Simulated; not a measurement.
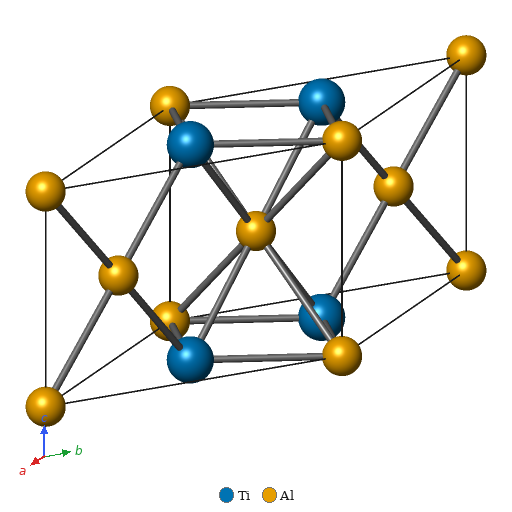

System: TiAl₂, space group Cmmm (No. 65). The picture shows the cell.

The given structure:
```yaml
crystal:
  lattice:
    - [1.93514, -5.97825, 0.00000]
    - [1.93514, 5.97825, 0.00000]
    - [0.00000, 0.00000, 3.92661]
  atoms:
    - { symbol: Ti, position: [0.65611, 0.34389, 0.00000] }
    - { symbol: Ti, position: [0.34389, 0.65611, 0.00000] }
    - { symbol: Al, position: [0.00000, 0.00000, 0.00000] }
    - { symbol: Al, position: [0.82700, 0.17300, 0.50000] }
    - { symbol: Al, position: [0.17300, 0.82700, 0.50000] }
    - { symbol: Al, position: [0.50000, 0.50000, 0.50000] }
```

Input of one of the runs behind the figure:
```
crystal:
  lattice:
    - [1.9351437895, -5.9782516268, 0.0]
    - [1.9351437895, 5.9782516268, 0.0]
    - [0.0, 0.0, 3.9266063367]
  atoms:
    - { symbol: Ti, position: [0.6561106338, 0.3438893662, 0.0] }
    - { symbol: Ti, position: [0.3438893662, 0.6561106338, 0.0] }
    - { symbol: Al, position: [0.0, 0.0, 0.0] }
    - { symbol: Al, position: [0.8269956922, 0.1730043078, 0.5] }
    - { symbol: Al, position: [0.1730043078, 0.8269956922, 0.5] }
    - { symbol: Al, position: [0.5, 0.5, 0.5] }
basis:
  ecutwfc: 420
kpoints:
  mp_grid: { grid: [10, 10, 10] }
hamiltonian:
  xc: lda
scf:
  occupations: { method: fermi_dirac, width: 0.15 }
output:
  eigenvalues: true
phonons:
  method: dfpt
  eigenvectors: true
```

Run as:
```bash
dft run input.yaml --threads 2 --pin off --max-ram 6144MiB --backend cpu --events-out ev --progress --plain --runs-dir out
```

Computed with an electronic-structure code: mode Grüneisen parameters, minus d ln(frequency) over d ln(volume), from cells at 0.98 and 1.02 times the rest volume with shape and atoms relaxed, modes matched by rank; plane waves with PAW datasets, Γ-centred k mesh. Level: LDA, no spin polarisation.

```csv
setting,value
wave cutoff,420 eV
k mesh,10×10×10
occupations,Fermi–Dirac
smearing width,0.15 eV
phonon method,linear response
q mesh,1×1×1
```

Predict the mode Grüneisen parameters against frequency.

They run from 1.40 to 1.61; none is negative, so every mode shown stiffens under compression.

```csv
at,frequency (cm⁻¹),γ
(0 0 0),223.2,1.44
(0 0 0),235.9,1.44
(0 0 0),239.8,1.54
(0 0 0),245.8,1.51
(0 0 0),246.8,1.58
(0 0 0),261.5,1.54
(0 0 0),286.7,1.54
(0 0 0),294.3,1.40
(0 0 0),311.8,1.56
(0 0 0),313.8,1.56
(0 0 0),319.7,1.56
(0 0 0),335.8,1.58
(0 0 0),345.4,1.56
(0 0 0),361.7,1.58
(0 0 0),362.1,1.61
```

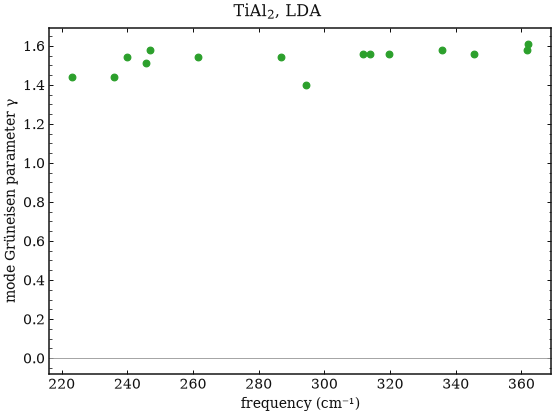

Note: bands taken in; metal sensitive to the k mesh.

Wall-clock times: LDA fixed-volume relaxation (2 runs, 6 atoms), 24 to 25 s each; LDA cell relaxation (6 atoms), 55 s; LDA phonon run (3 runs), 2.7 to 5.6 min each. They ran on 2 threads of various Arm Neoverse and Intel Xeon processors. Each time covers all that its run computed. The hosts were shared with other jobs. The program was a development build.
